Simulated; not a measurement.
## Run report: Ba2ZnWO6, single-point calculation

System: Ba2ZnWO6 (10 atoms in the cell).
Method: DFT PBE+U, scalar-relativistic, plane waves, PAW, Ueff = 6.2 eV on W d, no spin polarisation.

The structure derives from an entry of the Crystallography Open Database. Figures and captions count atoms from 1; the log counts them from 0 in places.

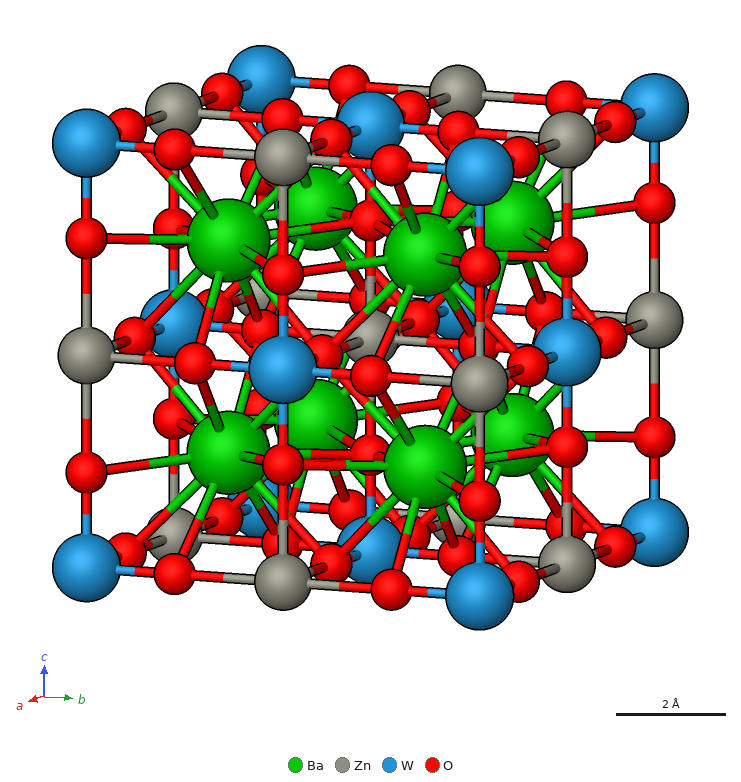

Figure 1. The input geometry (ball-and-stick view of the cell 4 times as large as that of the calculation, set on its symmetry axes, seen slightly off an axis). An atom can appear more than once, as a periodic image.

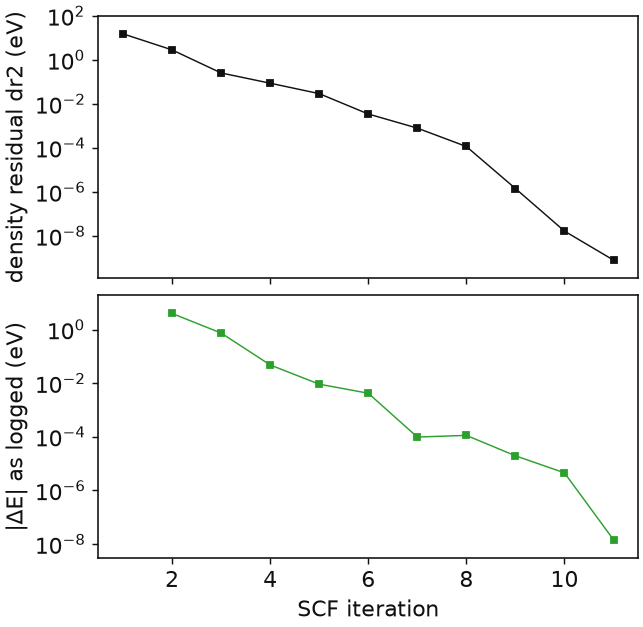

Figure 2. Convergence of the self-consistent field: density residual dr2 and size of the energy change against the SCF iteration. The residual falls at every step.

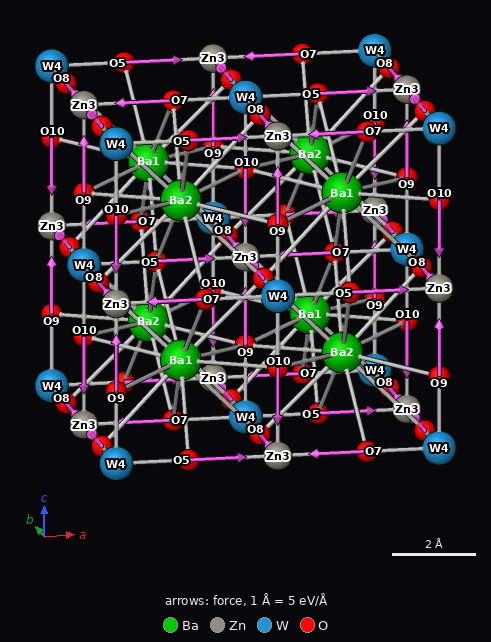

Figure 3. Forces on the atoms as pink arrows (ball-and-stick view of the cell 4 times as large as that of the calculation, set on its symmetry axes, seen slightly off an axis; atoms are numbered from 1 in the order of the input). The largest act on all 6 O atoms (7.29 eV/Å). The geometry is not a stationary point of this energy.

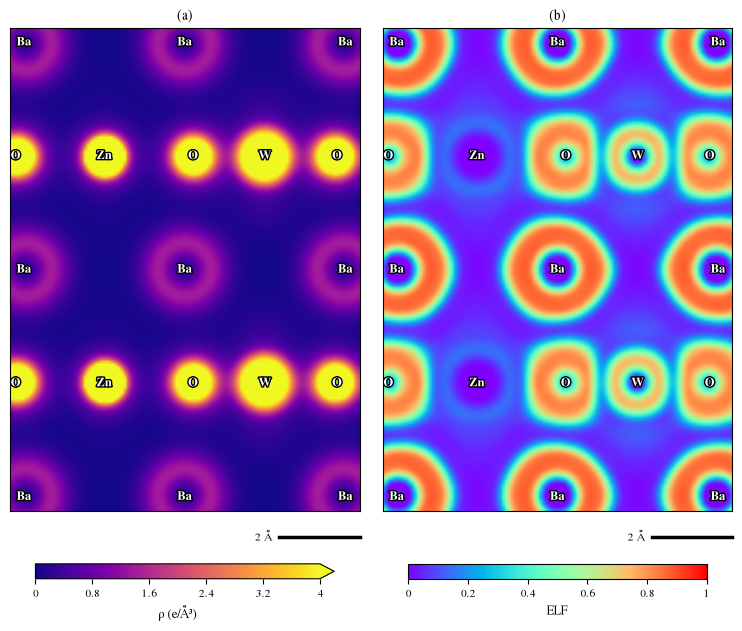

Figure 4. (a) valence pseudo-density; (b) electron localisation function on the (011) plane of the conventional cell. The section cuts through Ba, Zn, W and O sites. W–O (1.78 Å): the density is about 1.5 e/Å³ at the midpoint; the ELF peaks at about 0.80 in the valence shell of O, 0.5 Å from its nucleus, and drops to about 0.30 between the two atoms. Zn–O (2.19 Å): ρ at the midpoint is about 0.37 e/Å³; the ELF peaks at about 0.85 in the valence shell of O, 0.7 Å from its nucleus, and drops to about 0.10 between the two atoms. Ba–O (2.82 Å): the density is about 0.2 e/Å³ at the midpoint; the ELF is about 0.15 at the midpoint, which marks two separate closed shells. Away from the nuclei the density in this plane falls to 0.04 e/Å³ at its lowest. The strong features right at Ba and W lie inside the PAW spheres (semicore, d or f shells) and say nothing about bonding. The fields are those of the smooth PAW valence density.

These pictures come from the run below.

**Input file**
```yaml
crystal:
  lattice:
    - [0.0, 3.9761400153, 3.9761400153]
    - [3.9761400153, 0.0, 3.9761400153]
    - [3.9761400153, 3.9761400153, 0.0]
  atoms:
    - { symbol: Ba, position: [0.25, 0.25, 0.25] }
    - { symbol: Ba, position: [0.75, 0.75, 0.75] }
    - { symbol: Zn, position: [0.5, 0.5, 0.5] }
    - { symbol: W, position: [0.0, 0.0, 0.0] }
    - { symbol: O, position: [0.776, 0.224, 0.224] }
    - { symbol: O, position: [0.224, 0.776, 0.224] }
    - { symbol: O, position: [0.224, 0.776, 0.776] }
    - { symbol: O, position: [0.776, 0.224, 0.776] }
    - { symbol: O, position: [0.224, 0.224, 0.776] }
    - { symbol: O, position: [0.776, 0.776, 0.224] }
basis:
  ecutwfc: 420
  fft_grid_basis: typed
kpoints:
  mp_grid: { grid: [6, 6, 6] }
hamiltonian:
  xc: pbe
  hubbard: { sites: [{ species: W, l: d, u_eff: 6.2 }] }
  pseudopotentials: { kind: paw }
scf:
  occupations: { method: gaussian, width: 0.05 }
output:
  forces: true
  stress: true
  eigenvalues: true
  bader: true
  write_density: true
  volumetric_format: npy
  elf: true
```

Run as:
```bash
dft run input.yaml --threads 2 --pin off --max-ram 4096MiB --backend cpu --events-out ev --progress --plain --runs-dir out
```

**What the program printed**
```
Ba: projections on atomic orbitals take those of the free atom [Kr 4d10] 5s2 5p6 6s2, of charge +0.00 (hamiltonian.pseudopotentials.projection_atoms); the dataset's partial waves leave at most 9.7e-6 of an orbital's norm unspanned inside its sphere
Zn: projections on atomic orbitals take those of the free atom [Ar] 3d10 4s2, of charge +0.00 (hamiltonian.pseudopotentials.projection_atoms); the dataset's partial waves leave at most 6.8e-7 of an orbital's norm unspanned inside its sphere
W: projections on atomic orbitals take those of the free atom [Kr 4d10 4f14] 5s2 5p6 5d4 6s2, of charge +0.00 (hamiltonian.pseudopotentials.projection_atoms); the dataset's partial waves leave at most 6.5e-5 of an orbital's norm unspanned inside its sphere
O: projections on atomic orbitals take those of the free atom [He] 2s2 2p4, of charge +0.00 (hamiltonian.pseudopotentials.projection_atoms); the dataset's partial waves leave at most 1.9e-8 of an orbital's norm unspanned inside its sphere
Engine: dft, aarch64-unknown-linux-gnu
Pseudopotentials: kind: paw
Pseudopotential: Ba, paw, valence charge 10, recommended cutoff 420 eV (normal), Ba.paw
Pseudopotential: Zn, paw, valence charge 12, recommended cutoff 420 eV (normal), Zn.paw
Pseudopotential: W, paw, valence charge 14, recommended cutoff 420 eV (normal), W.paw
Pseudopotential: O, paw, valence charge 6, recommended cutoff 420 eV (normal), O.paw
Functional definition: PBE
  parameter kappa = 0.804
  parameter beta = 0.06672455060314922
  exchange = pbe_x(kappa = kappa, mu = beta*pi^2/3)
  correlation = pbe_c(beta = beta)
Crystal: 10 atoms, lattice volume = 125.723 Å³
Basis set: ecut = 420 eV, 2445 PW (Γ), exchange–correlation on 80×80×80 points (8 copies of the dense FFT grid, shifted against one another)
Bands: 51, of which v1, the nominal top of the filled ones, is band 41 counted from 1 (40 counted from 0)
Symmetry: 48 space group operations
Space group: Fm-3m (ITA 225), of the structure as read, at distance tolerance 5.0e-5 Å
k-points: 16 of 216
Non-local potential: Ba, projectors of the file, l = 0: 3, l = 1: 2, l = 2: 2, l = 3: 2
Non-local potential: Zn, projectors of the file, l = 0: 2, l = 1: 2, l = 2: 3, l = 3: 1
Non-local potential: W, projectors of the file, l = 0: 3, l = 1: 2, l = 2: 2, l = 3: 1
Non-local potential: O, projectors of the file, l = 0: 2, l = 1: 2, l = 2: 1
PAW form: soft (Blöchl's): semilocal exchange-correlation on the pseudo side does not see the compensation charge
PAW one-centre angular grid: Ba, 194 points (default); XC on 64 Gauss nodes
PAW one-centre angular grid: Zn, 590 points (default); XC on 64 Gauss nodes
PAW one-centre angular grid: W, 590 points (default); XC on 64 Gauss nodes
PAW one-centre angular grid: O, 110 points (default); XC on 64 Gauss nodes
Initial density: superposition of atomic densities (chi_scale 0.1, normalization cell, long waves of neutral atoms under a Hubbard term (reshape's long-wave potential 0.01 eV rms, cloud 2.81 Å wide))
Initial wavefunctions: pseudopotential atomic-orbital guess
Functional: x = pbe(κ = 0.804, μ = 0.2195149727645171), c = pbe(β = 0.06672455060314922)
SCF iter   1: F=—  HF=-29011.477087 eV  |F-HF|=—  |Δ(HF+E_count)|=         —  Δρ=8.90e-2  dr2=1.53e1  ethr=3.10e-3  ⟨swp⟩=11.2  Hψ=4179  notcnv=0  defer=3
preconditioner: auto → Resta (q_TF=auto, 2.541 Å⁻¹)  ε∞=4.9  [insulator: Δε(μ)=3.833 eV  Ē_g=14.498 eV  σ=0.050 eV  W_gap=1.00  n_scr=26 (ndim 8)  ℏωp=28.5 eV  f_vac=0.000  D(μ)=0.00/eV (n_scr^D=0)  ε∞_Penn≈4.9]
SCF iter   2: F=—  HF=-29007.511429 eV  |F-HF|=—  |Δ(HF+E_count)|=    3.97e0  Δρ=3.88e-2  dr2=2.85e0  ethr=3.10e-3  ⟨swp⟩=4.9  Hψ=2020  notcnv=0  defer=55
SCF iter   3: F=—  HF=-29006.770624 eV  |F-HF|=—  |Δ(HF+E_count)|=   7.41e-1  Δρ=1.63e-2  dr2=2.55e-1  ethr=3.10e-3  ⟨swp⟩=4.8  Hψ=1828  notcnv=0  defer=65
SCF iter   4: F=—  HF=-29006.722869 eV  |F-HF|=—  |Δ(HF+E_count)|=   4.78e-2  Δρ=7.08e-3  dr2=8.73e-2  ethr=3.11e-4  ⟨swp⟩=3.1  Hψ=1318  notcnv=0  defer=65
SCF iter   5: F=—  HF=-29006.713701 eV  |F-HF|=—  |Δ(HF+E_count)|=   9.17e-3  Δρ=5.28e-3  dr2=2.93e-2  ethr=1.07e-4  ⟨swp⟩=3.0  Hψ=1491  notcnv=0  defer=67
SCF iter   6: F=—  HF=-29006.709485 eV  |F-HF|=—  |Δ(HF+E_count)|=   4.22e-3  Δρ=1.28e-3  dr2=3.48e-3  ethr=3.57e-5  ⟨swp⟩=2.4  Hψ=1416  notcnv=0  defer=67
SCF iter   7: F=—  HF=-29006.709387 eV  |F-HF|=—  |Δ(HF+E_count)|=   9.79e-5  Δρ=6.28e-4  dr2=7.94e-4  ethr=4.24e-6  ⟨swp⟩=2.6  Hψ=1455  notcnv=0  defer=67
SCF iter   8: F=—  HF=-29006.709274 eV  |F-HF|=—  |Δ(HF+E_count)|=   1.13e-4  Δρ=2.34e-4  dr2=1.16e-4  ethr=9.68e-7  ⟨swp⟩=2.1  Hψ=1074  notcnv=0  defer=67
SCF iter   9: F=—  HF=-29006.709255 eV  |F-HF|=—  |Δ(HF+E_count)|=   1.96e-5  Δρ=2.72e-5  dr2=1.43e-6  ethr=1.41e-7  ⟨swp⟩=2.0  Hψ=1182  notcnv=0  defer=67
SCF iter  10: F=—  HF=-29006.709259 eV  |F-HF|=—  |Δ(HF+E_count)|=   4.54e-6  Δρ=4.11e-6  dr2=1.66e-8  ethr=1.22e-10  ⟨swp⟩=15.8  Hψ=6160  notcnv=0
SCF iter  11: F=-29006.709259 eV  HF=-29006.709259 eV  |F-HF|=9.09e-11  |Δ(HF+E_count)|=   1.45e-8  Δρ=6.94e-7  dr2=7.96e-10  ethr=2.02e-11  ⟨swp⟩=2.0  Hψ=2677  notcnv=0
SCF 1 converged in 11 iterations: F = -29006.709259 eV  dr2 = 7.96e-10
  greatest PAW one-centre occupation: 1.000 electrons in one spin orbital (limit 2), on the W atom at site 3 (counted from 0), in its partial waves of l = 0
SCF converged after 11 iterations
Free energy (F): -29006.709259 eV
Harris-Foulkes:  -29006.709259 eV  (|F-HF|=9.09e-11)
Internal energy: -29006.709259 eV  (E = F + TS)
E sigma→0 (E₀):  -29006.709259 eV
Fermi energy:    13.208935 eV
--- Per-component energies (eV) ---
  E_band       = -21.371696
  E_kinetic    = 2008.600967
  E_local      = -5320.628718  (includes V_loc(G=0)·N_el)
  E_nonlocal   = 1024.164686
  E_hartree    = 2114.544546
  E_xc         = -1194.698136
  E_vxc        = -1142.532547  (∫ρ·V_xc dr)
  E_hubbard    = 7.258796  (on-site DFT+U / exact-exchange correction)
  E_vhub       = 2.867301  (the Hubbard potential's part of the band-sum identity)
  E_paw        = -21800.910503  (= ΣΔE_a)
  E_vpaw       = -822.945837  (= ΣTr[D̂ρ^β])
  E_aug_tail   = 0.014552  (compensation charges beyond the density's cutoff)
  E_ewald      = -5845.055449
  E_smearing   = -0.000000  (= −TS)
  E_closure    = -0.000000  (closes the sum)
  Σ components = -29006.709259   (vs F -29006.709259, Δ=0.00e0)
--- Forces (eV/Å), atoms counted from 1 ---
  atom   1  Ba     0.00000000    -0.00000000     0.00000000
  atom   2  Ba     0.00000000     0.00000000    -0.00000000
  atom   3  Zn     0.00000000    -0.00000000    -0.00000000
  atom   4  W     -0.00000000     0.00000000    -0.00000000
  atom   5  O      7.28997784    -0.00000000    -0.00000000
  atom   6  O      0.00000000     7.28997784     0.00000000
  atom   7  O     -7.28997784     0.00000000    -0.00000000
  atom   8  O     -0.00000000    -7.28997784    -0.00000000
  atom   9  O     -0.00000000     0.00000000     7.28997784
  atom  10  O     -0.00000000    -0.00000000    -7.28997784
  max |Σ_I F_I| component: 9.07e-16 eV/Å
--- Stress (GPa, compression-positive) ---
       36.124013      -0.000000      -0.000000
        0.000000      36.124013      -0.000000
       -0.000000      -0.000000      36.124013
  P = ⅓ Tr σ = 36.1240 GPa (361.240 kbar)
--- Band table (eV; the first three rows and the last of 16) ---
  k-point 0: bands = ["-62.7634", "-27.4420", "-27.4420", "-27.4420", "-13.8054", "-13.5088", "-6.6808", "-6.0080", "-6.0080", "-4.8431", "-4.8431", "-4.8431", "0.2388", "0.2388", "0.2388", "1.0323", "1.0323", "1.0323", "5.2930", "5.3846", "5.3846", "6.5401", "6.5401", "6.5401", "7.5102", "7.5102", "7.5102", "8.1576", "8.1576", "8.7102", "8.7102", "8.7102", "9.6935", "9.6935", "9.6935", "10.5504", "10.5504", "10.5504", "11.0739", "11.0739", "11.0739", "16.0833", "16.0833", "16.0833", "16.1404", "16.1404", "16.2666", "17.7476", "17.7476", "17.7476", "19.8130"]
  k-point 1: bands = ["-62.7634", "-27.4422", "-27.4420", "-27.4420", "-13.7787", "-13.5219", "-6.7150", "-6.0282", "-6.0282", "-4.9517", "-4.8335", "-4.8335", "0.3353", "0.3353", "0.4881", "1.0266", "1.0266", "1.1453", "5.4748", "5.4748", "5.5314", "6.4764", "6.5378", "6.5378", "7.2909", "7.3686", "7.3686", "7.5924", "7.5924", "8.3803", "9.1303", "9.1303", "9.6236", "9.6236", "9.7471", "10.1969", "10.5717", "10.5717", "11.0030", "11.0228", "11.0228", "16.0613", "16.0794", "16.0794", "16.5756", "16.5756", "16.6029", "17.9835", "17.9852", "17.9852", "19.7918"]
  k-point 2: bands = ["-62.7634", "-27.4425", "-27.4421", "-27.4421", "-13.7108", "-13.5625", "-6.7825", "-6.0671", "-6.0671", "-5.1531", "-4.8152", "-4.8152", "0.5611", "0.5611", "0.9892", "0.9892", "1.0366", "1.3754", "5.7377", "5.7377", "6.0242", "6.4038", "6.5369", "6.5369", "6.8035", "6.8379", "6.8379", "7.1021", "7.1021", "7.7747", "9.2974", "9.2974", "9.4429", "9.6506", "9.6506", "9.8770", "10.5963", "10.5963", "10.8400", "11.0180", "11.0180", "16.0259", "16.0524", "16.0524", "17.1547", "17.6031", "17.6031", "18.5202", "18.5202", "18.7317", "19.7667"]
  k-point 15: bands = ["-62.7634", "-27.4425", "-27.4423", "-27.4422", "-13.6418", "-13.5951", "-6.9089", "-6.2658", "-6.0262", "-5.0162", "-4.9667", "-4.8365", "1.0265", "1.0486", "1.1229", "1.1840", "1.2306", "1.3759", "4.9912", "5.5296", "5.9213", "5.9426", "6.4298", "6.4970", "6.5254", "6.7313", "6.7555", "7.0080", "8.4156", "8.6560", "8.8397", "8.9748", "9.2021", "9.4307", "9.7191", "9.7737", "9.9588", "10.3607", "10.3908", "10.6142", "10.8988", "15.5897", "16.0190", "16.3191", "16.9192", "18.4887", "19.0264", "19.2322", "19.3224", "19.4336", "20.0762"]
Occupation matrices written to [file]
--- Bader charges: 10 sites ---
  site symbol  charge [e]  shift [e]
     0     Ba      1.5532     0.0000
     1     Ba      1.5532     0.0000
     2     Zn      1.2815     0.0033
     3      W      3.2479     0.0146
     4      O     -1.2726     0.0030
     5      O     -1.2726     0.0030
     6      O     -1.2726     0.0030
     7      O     -1.2726     0.0030
     8      O     -1.2726     0.0030
     9      O     -1.2726     0.0030
  estimated error of the sums over rays = 8.1e-4 e
```

**Results in brief**

| quantity | value |
| --- | --- |
| outcome | converged |
| space group (tolerance 0.01 Å) | Fm-3m (225) |
| electrons treated | 82 |
| free energy | −29006.7093 eV |
| Fermi energy | 13.209 eV |
| gap on the k-point mesh | 4.22 eV |
| pressure | 36.12 GPa |
| largest force (length of the vector) | 7.290 eV/Å |
| hardware | 2 threads of Arm Neoverse N1, 98 GiB of memory available, shared host |
| wall time | 72 s (CPU time 2.3 min) |
| peak memory | 0.56 GiB |

**Notes**

Spin–orbit coupling is left out, which matters for W. The cell is under a pressure of 36 GPa at this level, so it is not at its volume of zero pressure.
